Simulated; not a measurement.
System: Pb.

Input file:

```
crystal:
  lattice:
    - [2.997539525, -1.7266640877, 0.0]
    - [2.997539525, 1.7266640877, 0.0]
    - [-2.0868717998, 0.0, 6.0128468655]
  atoms:
    - { symbol: Pb, position: [0.90850841, 0.90850841, 0.7262922] }
    - { symbol: Pb, position: [0.09149159, 0.09149159, 0.2737078] }
hamiltonian:
  xc: r2scan
  pseudopotentials: { kind: paw }
kpoints:
  mp_grid: { grid: [9, 9, 5] }
scf:
  occupations: { method: fermi_dirac, width: 0.05 }
output:
  forces: true
  stress: true
  eigenvalues: true
  write_density: true
  write_potential: true
  elf: true
  volumetric_format: npy
```

Command:

```sh
dft run input.yaml --threads 2 --pin off --max-ram 5632MiB --backend cpu --events-out ev --progress --plain --runs-dir out
```

Below, planes, directions and counts refer to the conventional cell (a = 6.00 Å, b = 3.45 Å, c = 6.36 Å, α = 90.00°, β = 109.14°, γ = 90.00°).

Space group C2/m; a cell that goes back to a database of computed crystals (as listed there, or changed since), not necessarily the ambient phase.

Level of theory: Kohn-Sham DFT of a periodic cell, r2SCAN, built-in PAW.

**What can the converged valence pseudo-density and electron localisation function tell about the bonding?**

Pb–Pb (3.45 Å): ρ is about 0.13 e/Å³ halfway; the ELF is about 0.25 at the midpoint; no localised pair shows between them.

**Does the calculation give a band gap?**

It is gapless in this calculation (a metal or semimetal).

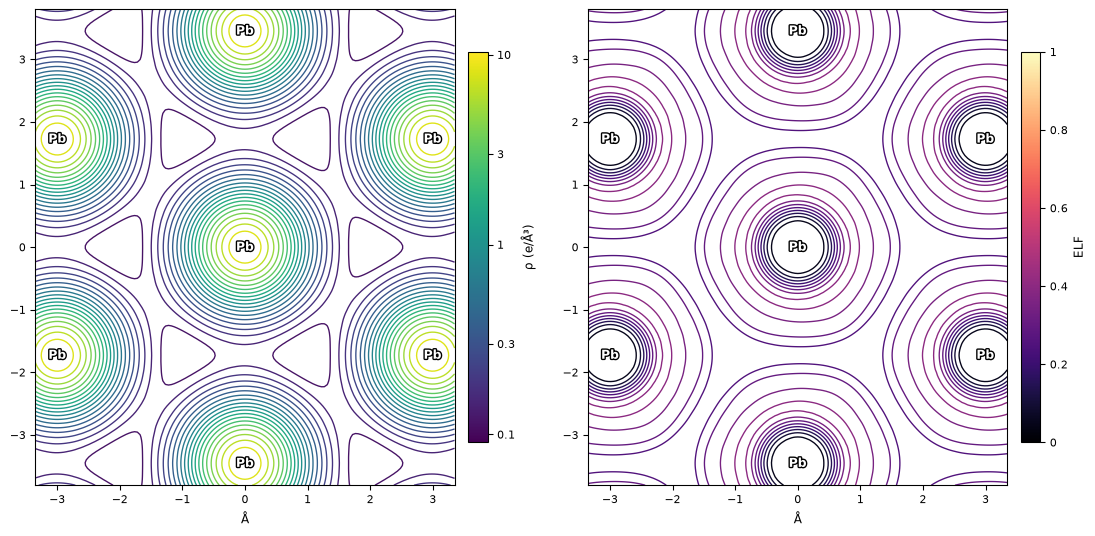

Computed valence pseudo-density and electron localisation function on the (001) plane of the conventional cell, in this order. 

The density is the valence pseudo-density of a PAW calculation; it isn't the true density close to the nuclei.

Time and hardware: the r2SCAN single point behind this (2 atoms in its input) took 20 s of wall time on 2 threads of Intel Xeon at 2.5 GHz (Skylake/Cascade Lake), with a peak memory of 0.6 GiB. The host was shared, so the time is rough. The program was a development build.
